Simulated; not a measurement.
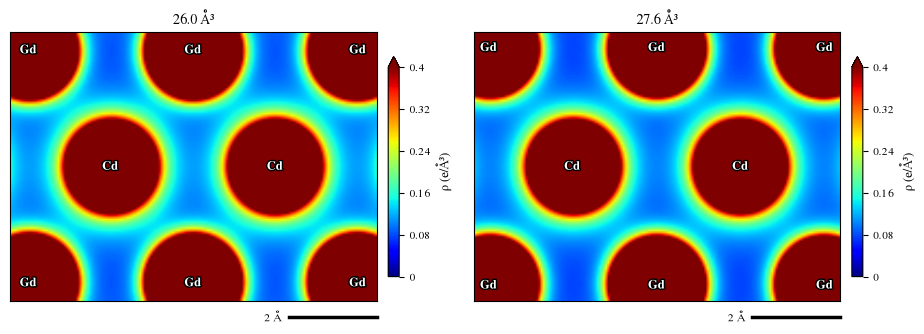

GdCd. The valence charge density (pseudo) of cells scaled evenly to different volumes (given per atom above each panel), on the (11̄0) plane of each (indices in the axes of the cell below), at one length scale and on one colour scale.

A structure from a database of computed crystals, not necessarily the ambient phase; spin-polarised.

Theory: Kohn-Sham DFT of a periodic cell, PBE, built-in PAW.

In a PAW calculation such maps are meaningful between the atoms, not at the nuclei.

The largest cell:

```cif
data_structure
_symmetry_space_group_name_H-M 'P 1'
_symmetry_Int_Tables_number 1
_cell_length_a 3.8091
_cell_length_b 3.8091
_cell_length_c 3.8091
_cell_angle_alpha 90.000
_cell_angle_beta 90.000
_cell_angle_gamma 90.000
_cell_volume 55.27
loop_
_atom_site_label
_atom_site_type_symbol
_atom_site_fract_x
_atom_site_fract_y
_atom_site_fract_z
_atom_site_occupancy
Gd1 Gd 0.50000 0.50000 0.50000 1
Cd1 Cd 0.00000 0.00000 0.00000 1
```

| volume (Å³/atom) | Gd–Cd contact in the plane (Å) | ρ at its midpoint (e/Å³) | pressure (GPa) | largest moment (μB) | 
| --- | --- | --- | --- | --- |
| 26.04 | 3.234 | 0.142 | 2.4 | 7.17 | 
| 27.10 | 3.277 | ? | ? | ? | 
| 27.63 | 3.299 | 0.129 | −0.8 | 7.15 | 

### Estimate the missing row, and compare with the calculation.

Over the known rows ln ρ falls by 1.48 per Å of Gd–Cd distance (the line through the two), which gives 0.133 e/Å³ at 3.277 Å; the calculation gives 0.133 e/Å³. For the pressure, a straight line in volume between the neighbouring rows gives 0.3 GPa; the calculation gives 0.2. For the largest moment, a straight line in volume between the neighbouring rows gives 7.16 μB; the calculation gives 7.16.

Time and hardware: 3 timed runs behind this (PBE single point; inputs of 2 atoms) took 2.8 s of wall time each, on 2 threads of Arm Neoverse V2. Launch command: `dft run input.yaml --threads 2 --pin off --max-ram 5120MiB --backend cpu --events-out ev --progress --plain --runs-dir out`. The hosts were shared, and the program was a development build.
